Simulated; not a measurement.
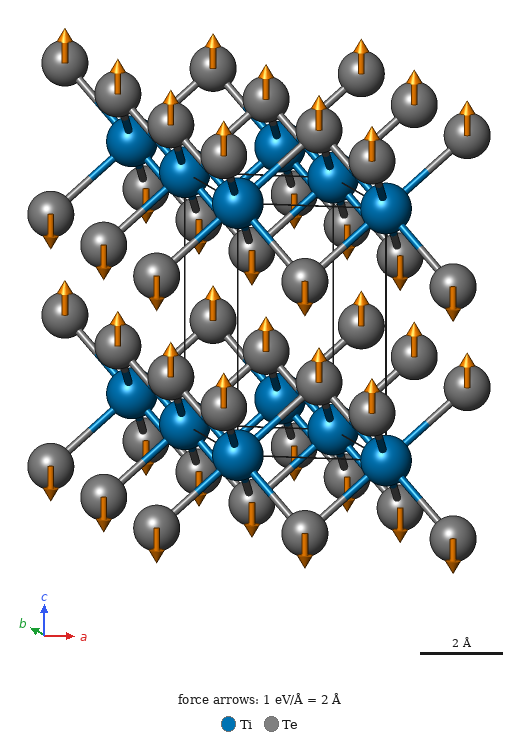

A changed version of crystalline TiTe₂ (set up in P-3m1), with the computed forces as orange arrows. Besides, all lengths are scaled by −2.0 % (volume −6.0 %). The picture is a ball-and-stick view of the cell of the calculation, repeated 1 × 2 × 1 with one cell outlined, seen slightly off an axis.

All numbers below come from DFT, PBEsol, all-electron PAW with datasets made for the crystal, scalar-relativistic. Settings: plane-wave cutoff 240 eV; k-point mesh 13 × 13 × 7; occupations fermi dirac; smearing width 0.03 eV; no spin polarisation.

> Where do the forces point?

The atoms keep their fractional coordinates. No relaxation follows. It lowers the energy by 2.6 meV per atom. Pressure: −2.3 GPa before, 2.0 GPa after. The principal stresses (compression positive) are 3.0 GPa along c and 1.4 GPa across it. The largest forces, 0.45 eV/Å, act on 2 Te atoms of the calculation's cell. Some distances before and after: Te–Ti 2.770 → 2.713 Å. The space group stays P-3m1 (No. 164).

Limits of the set-up: without a dispersion correction the spacing of layers or molecules that only dispersion holds together is unreliable.

Time and hardware: of two timed runs behind this (inputs of 3 atoms), the shorter took 61 s of wall time and the longer 85 s, on one thread of AMD EPYC 7R43 (Zen 3). Launch command: `dft run input.yaml --threads 1 --pin off --max-ram 4096MiB --backend cpu --events-out ev --progress --plain --runs-dir out`. The hosts were shared with other jobs. The program was a development build.
